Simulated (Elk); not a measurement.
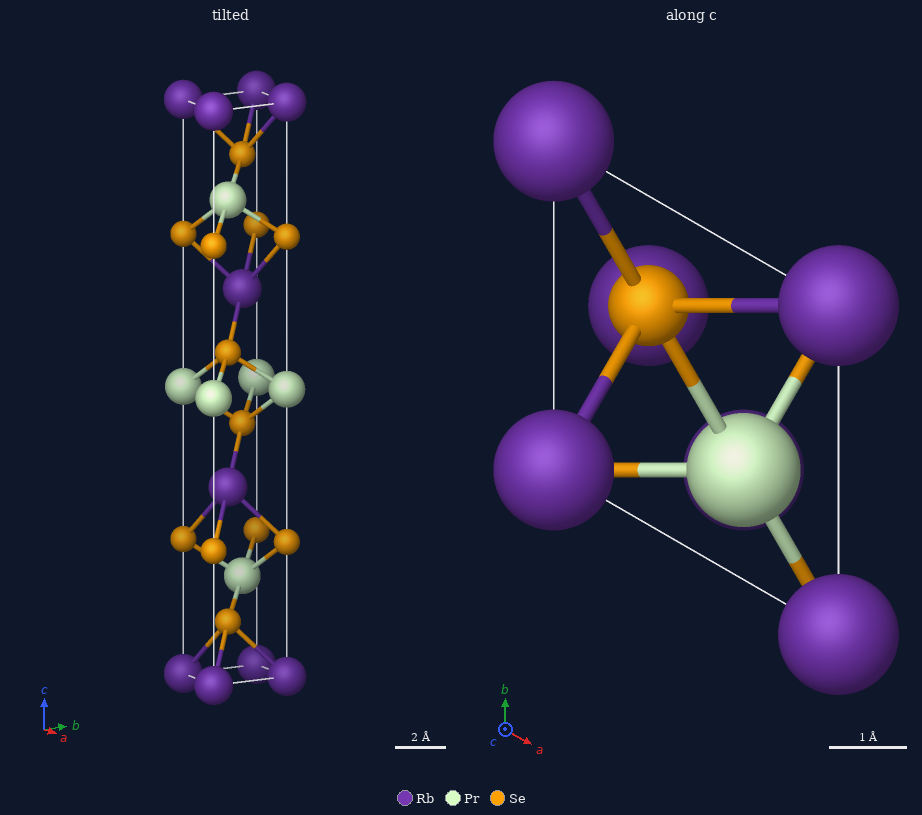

The figure gives a ball-and-stick picture of the atoms, viewed slightly off an axis and along the c axis. Lines trace the edges of the conventional unit cell.

The box has a = 4.308 Å, b = 4.308 Å, c = 23.416 Å, α = 90.00°, β = 90.00°, γ = 120.00°.

> Determine the stoichiometry.

RbPrSe₂. The cell holds 3 Rb, 3 Pr, 6 Se, counting shared atoms by their share.

> What lattice type does the structure have?

Rhombohedral (trigonal R) lattice; the crystal system is trigonal.

> Identify the space group.

R-3m (No. 166), with Rb on 3a, Pr on 3b and Se on 6c.

> Which textbook structure type do you recognise?

Α-NaFeO₂ type.

> Does the bonding give isolated units, chains, sheets or a framework?

With all bonds counted the structure is a three-dimensional framework. Leaving out the bonds to Rb, what remains is PrSe2 layers parallel to (001).

The structure comes from a measured structure from the Crystallography Open Database. The cell was then strained or its atoms displaced on purpose. It went into a calculation with Elk.

The Elk run behind this (4 atoms in its input) needed 99 min (wall time) on one thread (processor not recorded).
